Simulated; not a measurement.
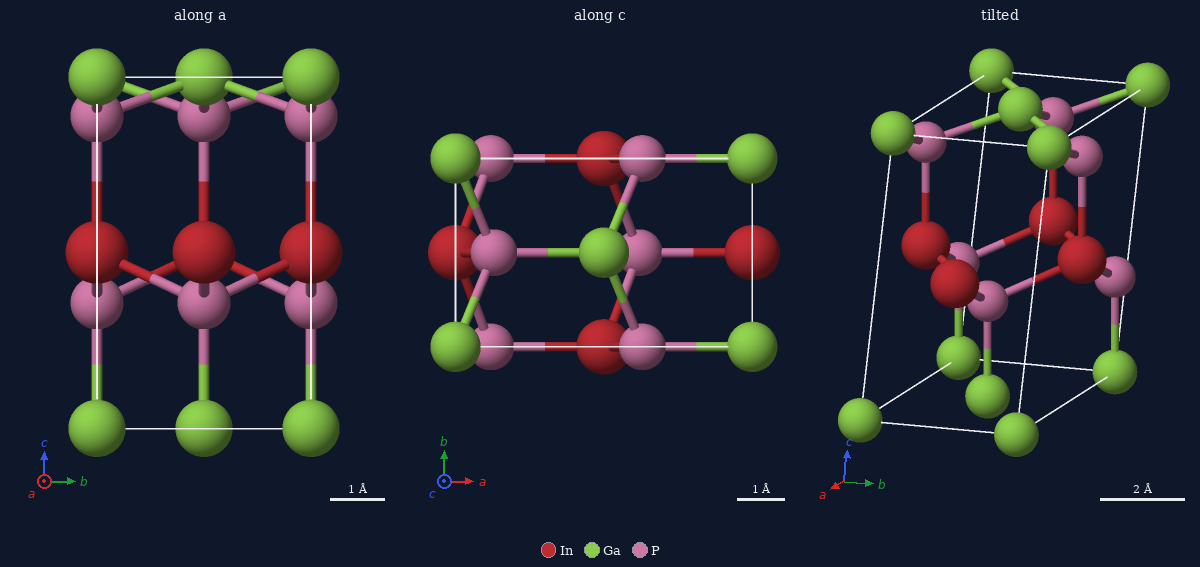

Ball-and-stick drawing of the structure, looking along the a axis, along the c axis and slightly off an axis. Thin lines show the conventional unit cell, with boundary atoms drawn in all their periodic places.

The cell is given by a = 6.67 Å, b = 4.01 Å, c = 6.95 Å, α = 90.00°, β = 108.66°, γ = 90.00°.

The bonds drawn are Ga–P up to 2.96 Å, In–P up to 3.13 Å (cut-off distances).

What composition does the cell have?

InGaP₂. The cell holds 2 In, 2 Ga, 4 P, counting shared atoms by their share.

Lattice type?

Base-centred monoclinic.

Which space group does it belong to?

Cm (No. 8), with In on 2a, Ga on 2a, P on 2a and P on 2a.

How do the bonded atoms link up through the crystal?

The bonds build a three-dimensional framework.

Origin of the cell: a structure listed in the Materials Project. The cell was then strained or its atoms displaced on purpose. The program was used for an electronic-structure calculation on it.

Cost: the r2SCAN single point behind this (4 atoms in its input) needed 83 s (wall time) on one thread of Intel Xeon 6975P-C (Granite Rapids), with a peak memory of 1.3 GiB. The host was shared, and the program was a development build.
